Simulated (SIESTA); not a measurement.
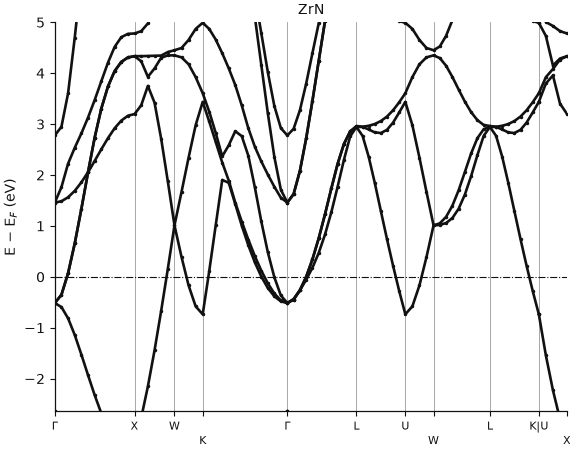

Describe the figure.

Band structure of rocksalt ZrN, space group Fm-3m (No. 225), 2 atoms in the primitive cell (cubic a = 4.600 Å). Level of theory: PBE, PseudoDojo 0.4 standard (PBE files), no spin polarisation, no spin-orbit coupling, 10×10×10 k mesh, Fermi-Dirac smearing of 0.05 eV; code SIESTA. Energies are counted from the Fermi level.

A metal: 3 bands cross the Fermi level along this path. Bands cross the Fermi level on Γ–X, X–W, W–K, K–Γ, Γ–L, L–U, U–W and L–K, and not on W–L and U–X. At Γ the nearest levels lie 0.52 eV below and 1.46 eV above the Fermi level.

The basis of atomic orbitals isn't converged, which shifts gaps and empty levels. Bands are joined in order of energy, so crossings between the computed points show as kinks or gaps.

The PBE band structure behind this (2 atoms in its input) needed 61 s of wall time on one thread of Arm Neoverse V2. Launch command: `siesta ZrN.fdf > ZrN.out 2>&1`. The host was shared with other jobs.
